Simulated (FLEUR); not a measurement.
**Energy of WSi₂ along an even scaling of the cell**

System: WSi₂ (3 atoms in the cell).
Method: Kohn-Sham DFT of a periodic cell, PBEsol, all-electron, no spin polarisation (FLEUR MaX-R8.1 (later development tree)).

The 7 runs differ only in the geometry, by an even scaling of the cell at fixed fractional positions. The structure derives from an entry of the Crystallography Open Database.

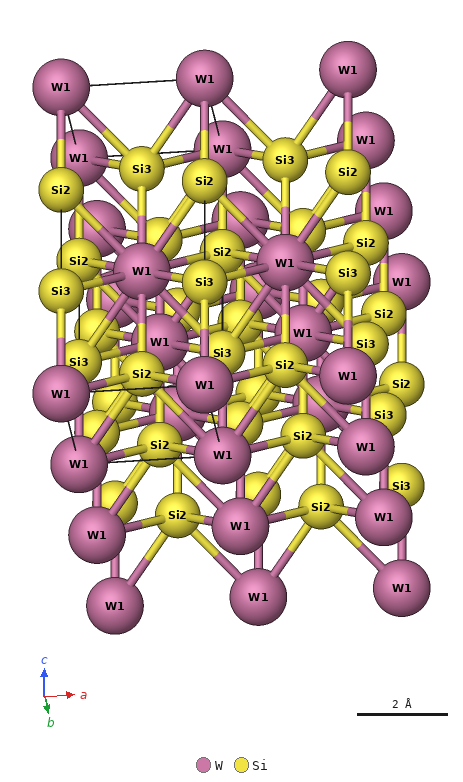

Figure 1. The structure of run 4 (ball-and-stick view of the cell 2 times as large as that of the calculation, set on its symmetry axes, repeated 2 × 3 × 1, seen at an oblique angle; atoms are numbered from 1 in the order of the input). An atom can appear more than once, as a periodic image.

### Input of run 4
```
<?xml version="1.0" encoding="UTF-8" standalone="no"?>
<fleurInput fleurInputVersion="0.39">
   <comment>
      Si2W                                                                                                
   </comment>
   <calculationSetup>
      <cutoffs Kmax="4.45" Gmax="13.8" GmaxXC="13.8" numbands="0"/>
      <scfLoop itmax="60" minDistance="0.00001" maxIterBroyd="15" imix="Anderson" alpha="0.05" precondParam="0.0" spinf="2.0" sdNocoIR="T"/>
      <coreElectrons ctail="T" frcor="F" kcrel="0" coretail_lmax="0"/>
      <xcFunctional name="PBEs" relativisticCorrections="F"/>
      <magnetism jspins="1"/>
      <soc l_soc="F" theta="0.0" phi="0.0" spav="F"/>
      <expertModes spex="0" secvar="F"/>
      <geometryOptimization l_f="T" forcealpha="1.0" forcemix="BFGS" epsdisp="0.0005" epsforce="0.0002"/>
      <ldaU l_linMix="F" mixParam="0.05" spinf="1.0"/>
   </calculationSetup>
   <cell>
      <bzIntegration valenceElectrons="52.0" mode="hist" fermiSmearingEnergy="0.00183747">
         <kPointListSelection listName="default-1"/>
         <!-- k-points included here -->
         <xi:include xmlns:xi="http://www.w3.org/2001/XInclude" href="kpts.xml"> </xi:include>
      </bzIntegration>
      <!-- symmetry operations included here -->
      <xi:include xmlns:xi="http://www.w3.org/2001/XInclude" href="sym.xml"> </xi:include>
      <bulkLattice scale="1.0">
         <bravaisMatrix>
            <row-1>   -3.0366009096197399     3.0366009096197399     7.3981832915027699</row-1>
            <row-2>    3.0366009096197399    -3.0366009096197399     7.3981832915027699</row-2>
            <row-3>    3.0366009096197399     3.0366009096197399    -7.3981832915027699</row-3>
         </bravaisMatrix>
      </bulkLattice>
   </cell>
   <atomSpecies>
      <species name="Tungsten (W)" element="W" atomicNumber="74">
         <mtSphere radius="2.24" gridPoints="763" logIncrement="0.017"/>
         <atomicCutoffs lmax="9" lnonsphr="9"/>
         <electronConfig flipSpins="F">
            <coreConfig>(1s1/2) (2s1/2) (2p1/2) (2p3/2) (3s1/2) (3p1/2) (3p3/2) (4s1/2) (3d3/2) (3d5/2) (4p1/2) (4p3/2) (4d3/2) (4d5/2)</coreConfig>
            <valenceConfig>(5s1/2) (5p1/2) (5p3/2) (6s1/2) (4f5/2) (4f7/2) (5d3/2) (5d5/2)</valenceConfig>
            <stateOccupation state="(5d3/2)" spinUp="0.800000" spinDown="0.800000"/>
            <stateOccupation state="(5d5/2)" spinUp="1.200000" spinDown="1.200000"/>
         </electronConfig>
         <energyParameters s="6" p="6" d="5" f="4"/>
         <lo type="SCLO" l="0" n="5" eDeriv="0"/>
         <lo type="SCLO" l="1" n="5" eDeriv="0"/>
         <lo type="SCLO" l="2" n="5" eDeriv="2"/>
         <lo type="SCLO" l="3" n="4" eDeriv="2"/>
      </species>
      <species name="Silicon (Si)" element="Si" atomicNumber="14">
         <mtSphere radius="2.2" gridPoints="751" logIncrement="0.015"/>
         <atomicCutoffs lmax="9" lnonsphr="9"/>
         <electronConfig flipSpins="F">
            <coreConfig>(1s1/2)</coreConfig>
            <valenceConfig>(2s1/2) (2p1/2) (2p3/2) (3s1/2) (3p1/2) (3p3/2)</valenceConfig>
            <stateOccupation state="(3p1/2)" spinUp="0.333333" spinDown="0.333333"/>
            <stateOccupation state="(3p3/2)" spinUp="0.666667" spinDown="0.666667"/>
         </electronConfig>
         <energyParameters s="3" p="3" d="3" f="4"/>
         <lo type="SCLO" l="0" n="2" eDeriv="0"/>
         <lo type="SCLO" l="1" n="2" eDeriv="0"/>
         <lo type="SCLO" l="2" n="3" eDeriv="2"/>
         <lo type="SCLO" l="3" n="4" eDeriv="2"/>
      </species>
   </atomSpecies>
   <atomGroups>
      <atomGroup species="Tungsten (W)">
         <relPos label="                   1">.0000000000 .0000000000 .0000000000</relPos>
         <force calculate="T" relaxXYZ="TTT"/>
      </atomGroup>
      <atomGroup species="Silicon (Si)">
         <relPos label="                   2">-.3347000000 -.3347000000 .0000000000</relPos>
         <relPos label="                   3">.3347000000 .3347000000 .0000000000</relPos>
         <force calculate="T" relaxXYZ="TTT"/>
      </atomGroup>
   </atomGroups>
   <output dos="F" band="F" slice="F">
      <checks vchk="F" cdinf="F"/>
      <bandDOS minEnergy="-.5*Htr" maxEnergy="0.5*Htr" sigma="0.015" storeEVData="T"/>
      <vacuumDOS vacdos="F" integ="F" star="F" nstars="0" locx1="0.0" locy1="0.0" locx2="0.0" locy2="0.0" nstm="0" tworkf="0.0"/>
      <unfoldingBand unfoldBand="F" supercellX="1" supercellY="1" supercellZ="1"/>
      <plotting iplot="0" polar="F">
         <plot TwoD="T" vec1="  1.0  0.0  0.0" vec2="  0.0  1.0  0.0" vec3="  0.0  0.0  1.0" zero="  0.0  0.0  0.0" file="plot"/>
      </plotting>
      <chargeDensitySlicing numkpt="0" minEigenval="0.0" maxEigenval="0.0" nnne="0" pallst="F"/>
      <specialOutput eonly="F"/>
      <moessbauerParams electricFieldGradient="T" isomerShift="T" coreHyperfine="T" valenceHyperfine="T"/>
      <magneticCircularDichroism mcd="F" energyLo="-10.0" energyUp="0.0"/>
   </output>
  <!-- We include the file relax.xml here to enable relaxations (see documentation) -->
  <xi:include xmlns:xi="http://www.w3.org/2001/XInclude" href="relax.xml"> <xi:fallback/> </xi:include>
</fleurInput>
```

Command:
```bash
inpgen -f crystal.txt -profile fastHighL; mpirun -n 4 fleur_MPI -pe_per_kpt 1
```

Run 6 has the same physical settings and fractional positions; its lattice vectors (Å) are:
```
  -1.628046    1.628046    3.966468
   1.628046   -1.628046    3.966468
   1.628046    1.628046   -3.966468
```

### Results, with one run withheld

```tsv
run	volume per atom (Å³)	free energy per atom, from the lowest run given (meV)
1	12.670	28.56
2	12.939	9.91
3	13.209	0.71
4	13.479	0.00
5	13.748	6.90
6	14.018	?
7	14.287	40.50
```

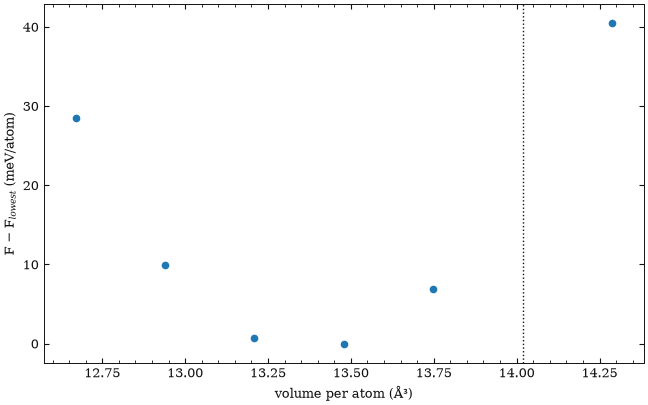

Figure 2. Free energy per atom of the runs given; the dotted line marks run 6.

Estimate the energy of run 6 from the others.

A cubic polynomial in V^(−2/3) (the Birch–Murnaghan form), fitted to the 6 runs given, misses them by at most 0.01 meV per atom. With x = V^(−2/3) − 0.17751 Å⁻², it reads F = −0.68281 − 59.012 x + 6.9837e+05 x² + 7.9203e+05 x³ (meV per atom). At run 6 it gives 20.67 meV per atom, and the run itself gives 20.62. The fit has its minimum at 13.366 Å³ per atom, where V d²F/dV² gives 235 GPa. Cell shape and fractional positions are held, so this is the stiffness under even scaling; the relaxed bulk modulus wasn't computed.

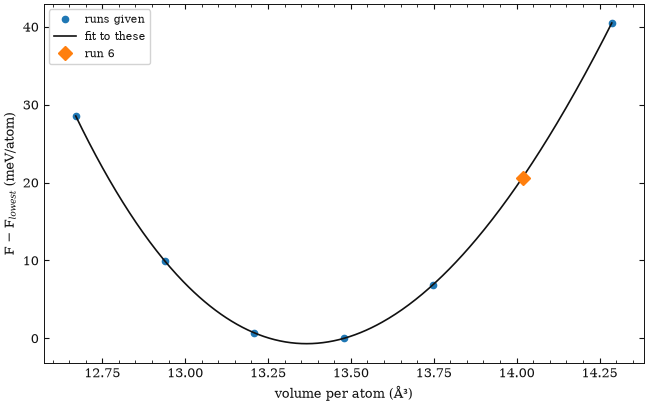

Figure 3. The fit and the withheld run.

### Output (run 6)
```
Welcome to FLEUR        (www.flapw.de)
      MaX-Release 8.1          (www.max-centre.eu)

 ========== k-point set info ==========
 Selected k-point list: default-1
 k-point list type: mesh
 12 x 12 x 12
 Number of k points: 163

 ------------Calculation Setup---------------------------
 Number of MPI-tasks      :            4
 Number of PE/node        :            4
 Number of OMP-threads    :            1
 Using exactly            1  PE per kpt
 k-points in parallel     :            4
 pe's per k-point         :            1
 No of k-point loops      :           40
 Info/Warning             : your k-point parallelism is not fully load-balanced
 Using exactly            1  PE per kpt
 Using exactly            1  PE per kpt
 Using exactly            1  PE per kpt
 Eigenvalue solver        :       lapack
 Number of basis functions:          531
 Approximate size of matrices (H+S) per k-point:         0.004 GB
 --------------------------------------------------------

 Iteration:     1   Distance:      10.03365155 me/bohr^3

 Iteration:     2   Distance:       9.26246215 me/bohr^3

 Iteration:     3   Distance:       4.20637077 me/bohr^3

 Iteration:     4   Distance:       1.17798565 me/bohr^3

 Iteration:     5   Distance:       1.03849588 me/bohr^3

 Iteration:     6   Distance:       0.54769486 me/bohr^3

 Iteration:     7   Distance:       0.10178769 me/bohr^3

 Iteration:     8   Distance:       0.09404552 me/bohr^3

 Iteration:     9   Distance:       0.02371228 me/bohr^3

 Iteration:    10   Distance:       0.00460310 me/bohr^3

 Iteration:    11   Distance:       0.00379026 me/bohr^3

 Iteration:    12   Distance:       0.00088023 me/bohr^3

 Iteration:    13   Distance:       0.00042717 me/bohr^3

 Iteration:    14   Distance:       0.00005791 me/bohr^3

 Iteration:    15   Distance:       0.00000441 me/bohr^3

 ********************************************************************
 Run finished successfully
 Stop message:
   all done
 ********************************************************************
```

Notes: Spin–orbit coupling is left out, which matters for W.

Wall-clock times with 3 atoms in the input: PBEsol equation of state (6 runs), 2.4 to 2.9 min each; PBEsol single point, 5.1 min. They ran on one thread of Intel Xeon 6975P-C (Granite Rapids). Launch command: `inpgen -f crystal.txt -profile fastHighL; fleur_MPI`. The times give a sense of scale, and aren't a controlled comparison. The hosts were shared, so the times are rough.
